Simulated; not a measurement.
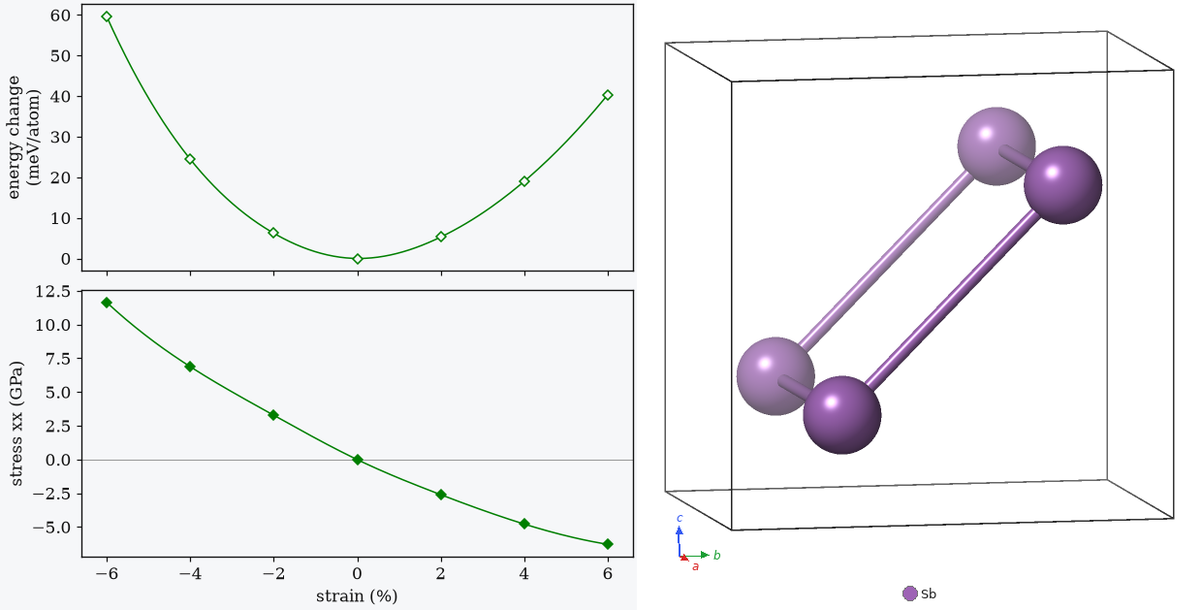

The picture above shows the energy change and stress xx against strain for Sb, space group Pm-3m (No. 221). The cell is drawn beside the plot.

Starting cell:
```yaml
crystal:
  lattice:
    - [3.11048, 0.00000, 0.00000]
    - [0.00000, 4.39642, 0.00000]
    - [-0.00950, 0.00000, 4.39513]
  atoms:
    - { symbol: Sb, position: [0.00018, 0.75000, 0.74993] }
    - { symbol: Sb, position: [0.99982, 0.25000, 0.25007] }
```

Method: energy, stress and cell of a relaxed crystal along a series of strains, atoms and what the cell freedom names relaxed within the symmetry; stress is positive in compression; plane waves with PAW datasets, Γ-centred k mesh; energies extrapolated to zero smearing. Level: PBE, no spin polarisation.

wave cutoff 420 eV; k mesh 14×10×10; occupations Gaussian; smearing width 0.1 eV; strain kind uniaxial along a; cell freedom lengths b and c free, angles held.

**Is the starting structure at a minimum along this coordinate?**

Yes: the energy rises on both sides of the starting structure, which is therefore a minimum along this path.

**How does the stress xx vary with strain?**

It falls from 11.65 GPa at strain −6 % to −6.29 GPa at 6 %, and changes sign near 0 %.

Limits of the calculation: structure snapped to symmetry.

Wall times with 2 atoms in the input: PBE single point, 25 s; PBE cell relaxation (6 runs), 59 s to 1.7 min each. They ran on one thread (processor not recorded). Each time covers all that its run computed. The program was a development build.
